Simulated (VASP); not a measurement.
System: CaHCl, space group P4/nmm, 6 atoms in the cell. The cell is scaled at fixed shape and fractional positions. At 15.32 Å³/atom, a = 3.730 Å, c = 6.608 Å (tetragonal axes). Computed with VASP 6.6.1: LDA, VASP PAW LDA potentials, release 64 (Ca_sv, Cl, H), no spin polarisation, no spin-orbit coupling, 6×6×4 k mesh, 520 eV cutoff, Gaussian smearing of 0.02 eV.

At −0.1 GPa the direct gaps are 3.44 eV (Z), 4.00 eV (Γ), 5.10 eV (X) and 5.26 eV (M).

Question: How does each gap move from −2.2 GPa to 2.5 GPa?

Answer: Z stays within 0.01 eV, Γ rises by 0.10 eV, X rises by 0.07 eV and M rises by 0.24 eV. Straight lines through the points have slopes of 0 at Z, +21 at Γ, +16 at X and +52 at M (meV per GPa).

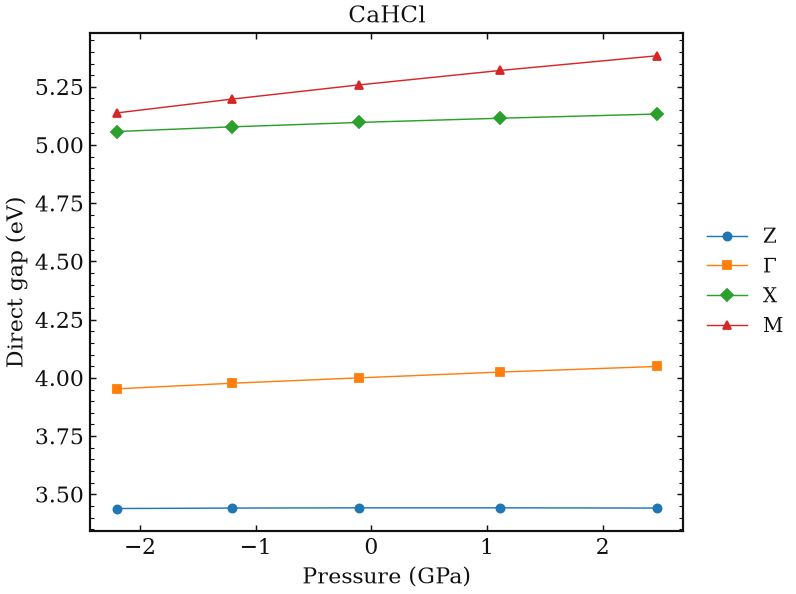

Direct gap at each named k point.

```
pressure  Z (eV)  Γ (eV)  X (eV)  M (eV)  volume (Å³/atom)
−2.2 GPa    3.44    3.95    5.06    5.14             15.94
−1.2 GPa    3.44    3.98    5.08    5.20             15.63
−0.1 GPa    3.44    4.00    5.10    5.26             15.32
 1.1 GPa    3.44    4.03    5.12    5.32             15.02
 2.5 GPa    3.44    4.05    5.13    5.38             14.71
```

LDA, GGA and most meta-GGA functionals understate gaps.

Time and hardware: 5 timed runs behind this (LDA equation of state; inputs of 6 atoms) needed 20 to 26 s of wall time each (median 23 s), on 2 MPI ranks of AMD EPYC 7R43 (Zen 3). Launch command: `mpirun -np 2 vasp_std > vasp.out`. The hosts were shared, so the times are rough.
